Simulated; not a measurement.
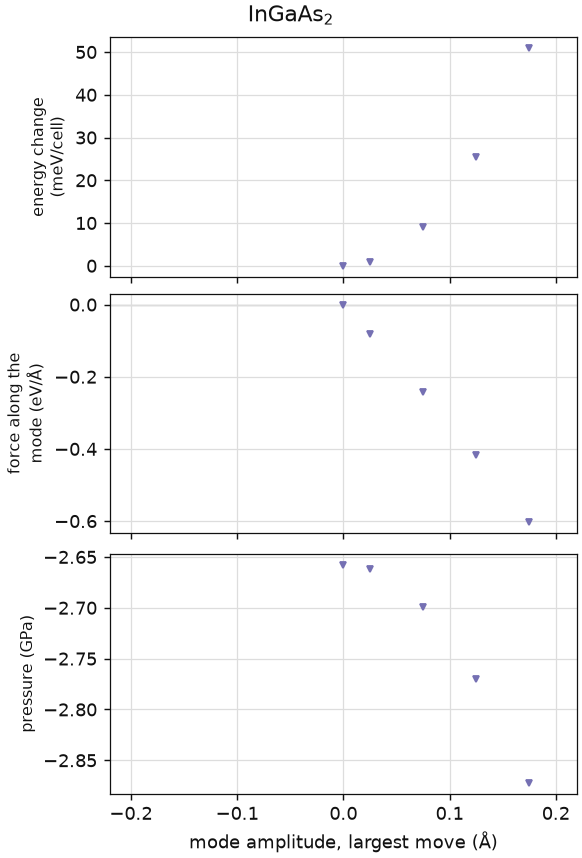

The plot gives the computed energy change, force along the mode and pressure against mode amplitude for InGaAs₂, space group P-4m2 (No. 115).

Starting cell:
```yaml
crystal:
  lattice:
    - [4.22500, 0.00000, 0.00000]
    - [0.00000, 4.22500, 0.00000]
    - [0.00000, 0.00000, 5.96215]
  atoms:
    - { symbol: In, position: [0.00000, 0.00000, 0.50000] }
    - { symbol: Ga, position: [0.50000, 0.50000, 0.00000] }
    - { symbol: As, position: [0.50000, 0.00000, 0.76848] }
    - { symbol: As, position: [0.00000, 0.50000, 0.23153] }
```

Displacement pattern for amplitude 1 (x, y, z for each atom, in the order of the cell):
```json
{"atom": "In1", "x": "0.00", "y": "-0.79", "z": "0.00"}
{"atom": "Ga2", "x": "0.00", "y": "1.00", "z": "0.00"}
{"atom": "As3", "x": "0.00", "y": "0.85", "z": "0.00"}
{"atom": "As4", "x": "0.00", "y": "-0.56", "z": "0.00"}
```

How it was computed, with an electronic-structure code: a normal mode of the cell frozen into a crystal at growing amplitude, by plane-wave density functional theory with PAW datasets, free energies less that of the undisturbed cell, pressure positive in compression; scalar-relativistic. Level: PBEsol, no spin polarisation.

- wave cutoff: 420 eV
- k mesh: 12×12×8
- occupations: Gaussian
- smearing width: 0.15 eV
- k shift: (0, 0, 0) (mesh steps)
- start: as given

The points at mode amplitude −0.15, −0.05, 0.1 and 0.2 follow from computed ones by symmetry.

The points at mode amplitude −0.200 Å, −0.150 Å, −0.100 Å, −0.050 Å, 0.050 Å, 0.100 Å, 0.150 Å and 0.200 Å are left out of the plot. What values does the calculation give there?

| mode amplitude, largest move (Å) | energy change (meV/cell) | force along the mode (eV/Å) | pressure (GPa) |
| --- | --- | --- | --- |
| −0.200 | 67.2 | 0.70 | −2.935 |
| −0.150 | 37.0 | 0.51 | −2.817 |
| −0.100 | 16.2 | 0.33 | −2.730 |
| −0.050 | 4.0 | 0.16 | −2.676 |
| 0.050 | 4.0 | −0.16 | −2.676 |
| 0.100 | 16.2 | −0.33 | −2.730 |
| 0.150 | 37.0 | −0.51 | −2.817 |
| 0.200 | 67.2 | −0.70 | −2.935 |

Limits of the calculation: reference crystal is not relaxed.

Cost: 9 of the runs behind this (PBEsol single point; inputs of 4 atoms) took 14 to 39 s of wall time each (median 36 s), on 2 threads of Intel Xeon Platinum 8488C (Sapphire Rapids). Launch command: `dft run input.yaml --threads 2 --pin off --max-ram 5120MiB --backend cpu --events-out ev --progress --plain --runs-dir out`. The hosts were shared with other jobs. The program was a development build.
